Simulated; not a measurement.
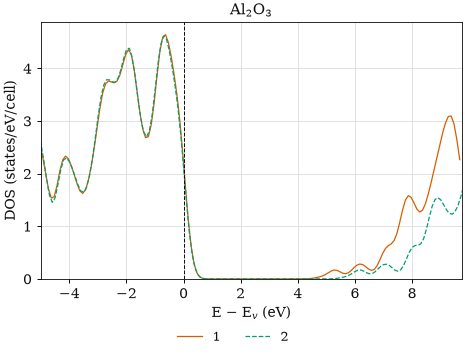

Total densities of states of Al2O3, space group P-6m2 (No. 187), 5 atoms in the cell (a = 2.884 Å, c = 9.337 Å (hexagonal axes)), by two methods on the same cell. The DOS curves are built from the levels of the k mesh with Gaussians 0.55 eV wide, which also blur the band edges; ripples of that width can come from the mesh. Each is counted from its own valence-band top.

Question: Which curve is which? The methods: r2SCAN, PBEsol.

Answer: 1 is PBEsol; 2 is r2SCAN. PBEsol gives a gap of 4.75 eV and r2SCAN gives a gap of 5.62 eV.

Settings. PBEsol: built-in PAW, no spin polarisation, no spin-orbit coupling, 11×11×3 k mesh, 420 eV cutoff, Fermi-Dirac smearing of 0.05 eV. r2SCAN: built-in PAW, no spin polarisation, no spin-orbit coupling, 11×11×3 k mesh, 500 eV cutoff, Fermi-Dirac smearing of 0.05 eV.

Gaps are the smallest over all k points computed. The cell is at −5 GPa in r2SCAN and −3 GPa in PBEsol. The PAW data sets were made with another functional. LDA, GGA and most meta-GGA functionals understate gaps. The usual form of Al2O3 is corundum.

Wall times with 5 atoms in the input: r2SCAN band structure, 13 s on 2 threads of Arm Neoverse V2; PBEsol band structure, 13 s on one thread of Intel Xeon at 2.3 GHz. Each time covers all that its run computed. The hosts were shared with other jobs. The program was a development build.
